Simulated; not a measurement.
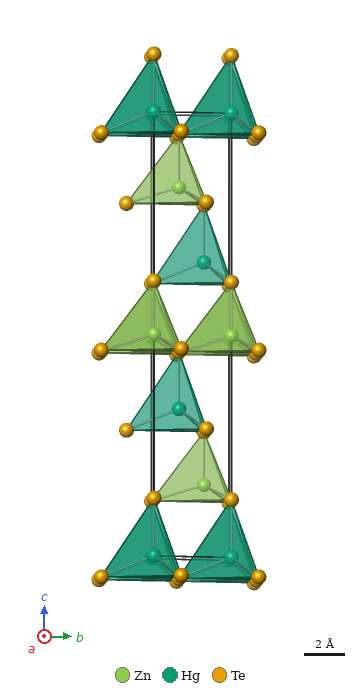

Reference structure: a symmetric starting cell of ZnHgTe2. Style: polyhedral. Shown: the conventional cell (3 times the calculation's cell), from a free direction. Lengths and directions refer to the drawn axes.

Level of theory: DFT PBEsol, scalar-relativistic, plane waves, PAW. Set-up: plane-wave cutoff 420 eV; k-point mesh 12 × 12 × 12; occupations gaussian; smearing width 0.1 eV; no spin polarisation.

Change: All lengths are scaled by +3.7 % (volume +11.6 %), the atoms keeping their fractional coordinates. No relaxation follows. The starting cell wasn't computed here and needn't be at equilibrium, so pressure and forces aren't due to the change alone.

Predict the response.

Answer. The pressure is −5.2 GPa (not all of it need come from the change, since the unchanged cell can be under pressure at this level too). The largest force is 0.12 eV/Å, on a Te atom. Among the bonded contacts that change: Hg–Te 2.870 → 2.977 Å, Hg–Te 2.837 → 2.942 Å, Te–Zn 2.748 → 2.850 Å, Te–Zn 2.667 → 2.767 Å. The space group stays R3m (No. 160).

The changed structure in the same view:

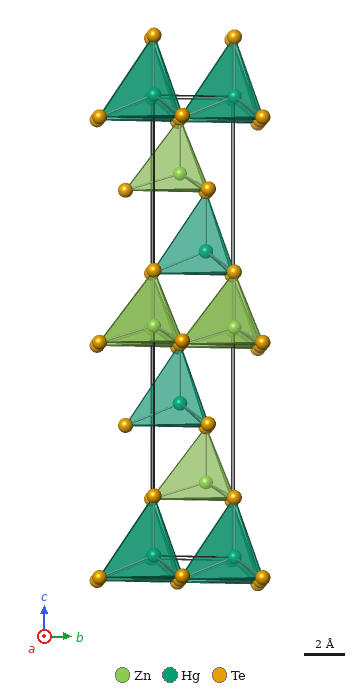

The PBEsol single point behind this (4 atoms in its input) took 1.7 min of wall time on one thread (processor not recorded). The program was a development build.
